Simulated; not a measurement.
# YAl2: what the electrons do

Space group Fd-3m. The cell comes from a database of computed structures, not from a measurement.

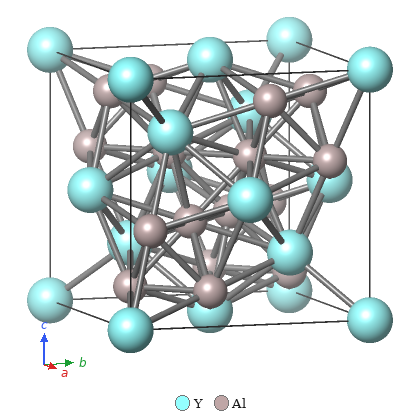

The conventional cell.

```cif
data_structure
_symmetry_space_group_name_H-M 'P 1'
_symmetry_Int_Tables_number 1
_cell_length_a 7.8489
_cell_length_b 7.8489
_cell_length_c 7.8489
_cell_angle_alpha 90.000
_cell_angle_beta 90.000
_cell_angle_gamma 90.000
_cell_volume 483.53
loop_
_atom_site_label
_atom_site_type_symbol
_atom_site_fract_x
_atom_site_fract_y
_atom_site_fract_z
_atom_site_occupancy
Y1 Y 0.25000 0.25000 0.25000 1
Y2 Y 0.75000 0.75000 0.25000 1
Y3 Y 0.75000 0.25000 0.75000 1
Y4 Y 0.25000 0.75000 0.75000 1
Y5 Y 0.00000 0.00000 0.00000 1
Y6 Y 0.50000 0.50000 0.00000 1
Y7 Y 0.50000 0.00000 0.50000 1
Y8 Y 0.00000 0.50000 0.50000 1
Al1 Al 0.87500 0.12500 0.37500 1
Al2 Al 0.37500 0.62500 0.37500 1
Al3 Al 0.37500 0.12500 0.87500 1
Al4 Al 0.87500 0.62500 0.87500 1
Al5 Al 0.87500 0.37500 0.12500 1
Al6 Al 0.37500 0.87500 0.12500 1
Al7 Al 0.37500 0.37500 0.62500 1
Al8 Al 0.87500 0.87500 0.62500 1
Al9 Al 0.62500 0.37500 0.37500 1
Al10 Al 0.12500 0.87500 0.37500 1
Al11 Al 0.12500 0.37500 0.87500 1
Al12 Al 0.62500 0.87500 0.87500 1
Al13 Al 0.62500 0.12500 0.12500 1
Al14 Al 0.12500 0.62500 0.12500 1
Al15 Al 0.12500 0.12500 0.62500 1
Al16 Al 0.62500 0.62500 0.62500 1
```

These are results of an electronic-structure code, DFT PBE, scalar-relativistic, plane waves, PAW, not measurements.

Core electrons are frozen (PAW), so the maps are meaningful between the atoms, not at the nuclei.

### 1. Bonding charge

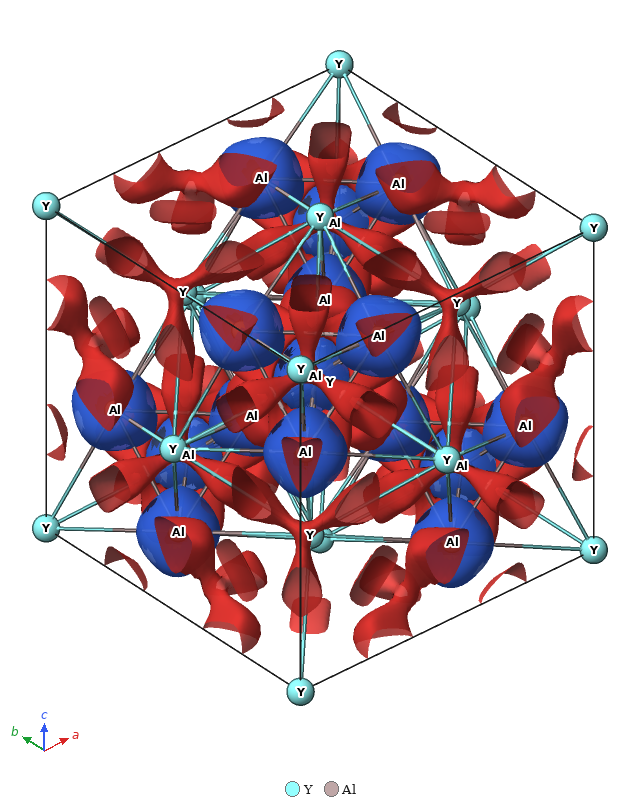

Deformation density (self-consistent density less superposed neutral spherical atoms): red surfaces at +0.02 and blue ones at −0.02 e/Å³, in the conventional cell seen at an oblique angle (the regions close to the nuclei are left out). Cores are masked to 1.0 Å (Y) and 0.8 Å (Al).

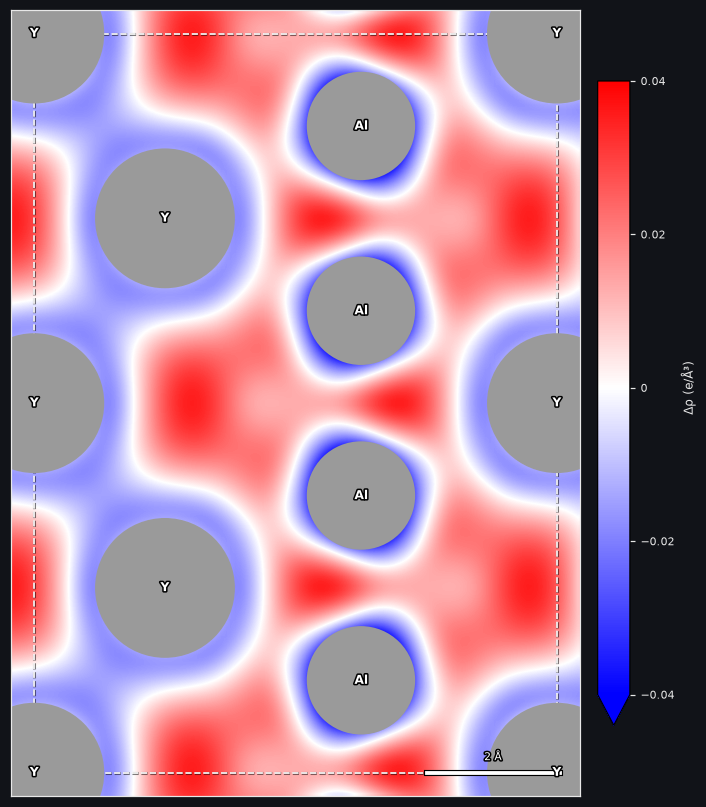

Second picture: a map on the (011) plane of the conventional cell, with grey discs over the atomic cores.

Read the map: where is density gained and where lost?

Answer. Al–Al (2.77 Å): Δρ is +0.02 e/Å³ at the midpoint.
Al–Y (3.25 Å): Δρ is about zero at the midpoint.
Y–Y (3.40 Å): Δρ is −0.015 e/Å³ at the midpoint.
Over the whole cell, outside the masked cores, the largest gain, 0.04 e/Å³, lies 1.5 Å from an aluminium nucleus, and the largest loss lies at the edge of the masked core of Al.
The rearranged charge, half the integral of |Δρ|, is about 0.15 e an atom.
Bader charges: Y +1.25 and Al −0.62 e. Among metals such charges hang on how the charge between the atoms is shared out.

### 2. One group of states

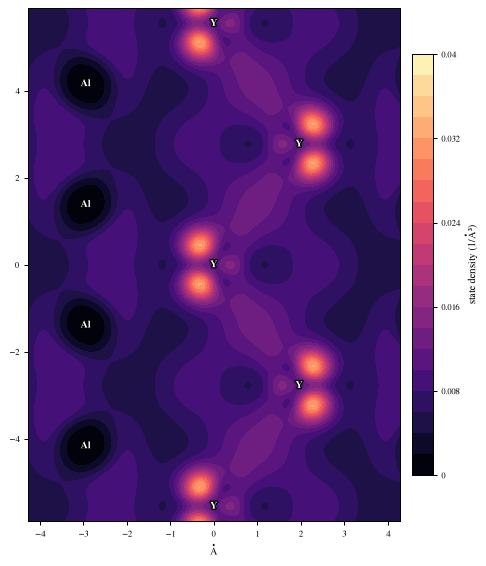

Density of the Kohn–Sham states from −1.2 to 0.0 eV about the Fermi level (the filled states just under the Fermi level), scaled to one electron a cell: a map on the (101) plane of the conventional cell.

Describe these states.

Answer. Löwdin projections on the PAW files' atomic orbitals give Y 4d (50 %) and Al 3p (40 %). In space (atomic cells sized by Bader volumes) the density divides as Al about 60 % and Y about 40 %.

### 3. Moving an atom

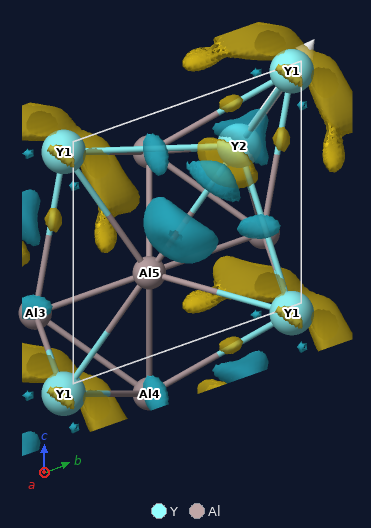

Y2 was moved by 0.15 Å along [−1 1 1] in the axes of the cell drawn (arrow, not to scale). Change of the density less the rigid motion of the neutral atom's own density: yellow surfaces at +0.004 and cyan ones at −0.004 e/Å³, in the cell of the calculation (origin moved) seen along the a axis.

Describe the electronic response.

Answer. About 0.11 e is rearranged in the cell. Outside the cores the largest gain, 0.007 e/Å³, lies 1.0 Å from an aluminium nucleus, and the largest loss lies at the edge of the masked core of Y.

What restoring force does the calculation give for this move?

Answer. The force on it changes by 0.92 eV/Å along the move, against it: a stiffness of about 6.1 eV/Å² for this sublattice shift.

### 4. Change of volume

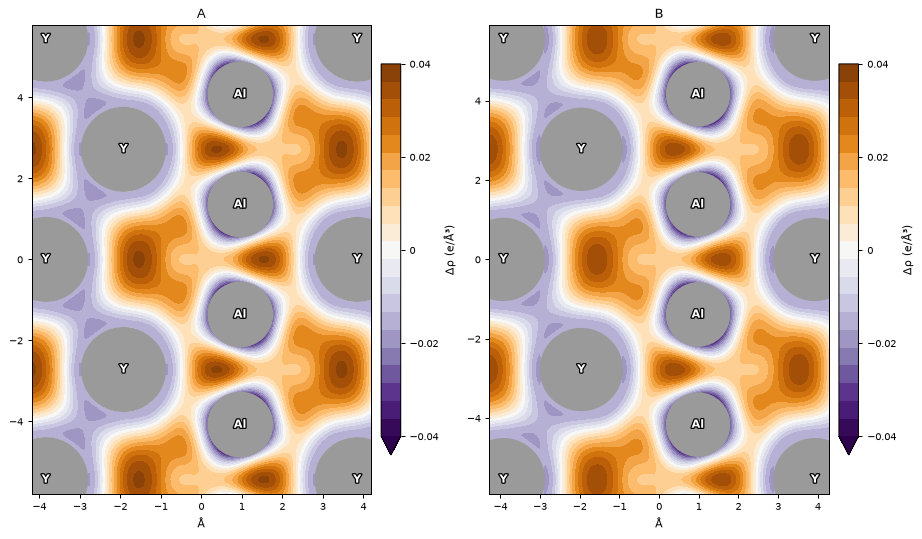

YAl2: deformation density on the (110) plane of the conventional cell at two volumes, with the same fractional coordinates and one colour scale. Grey discs cover the cores. Panel A has 94 % of the volume of panel B.

How do bonds, bonding charge and pressure respond to this change of volume?

Answer. From B to A, Al–Al goes from 2.77 to 2.72 Å, and Δρ at its midpoint stays at +0.02 e/Å³. From B to A, Al–Y goes from 3.25 to 3.19 Å, and Δρ at its midpoint stays at about zero. The pressure is 0.9 GPa in B and 6.7 GPa in A. The rearranged charge is 0.15 e an atom in B and 0.15 e in A.

### 5. Putting it together

The two pressures give a mean stiffness −ΔP/Δln V of about 94 GPa over this range, with the atoms held at their fractional positions.

Run times: 23 s (base cell), 4.9 s (state densities), 54 s (moved atom) and 27 s (scaled cell), on 2 threads of Arm Neoverse N1, on a shared host.
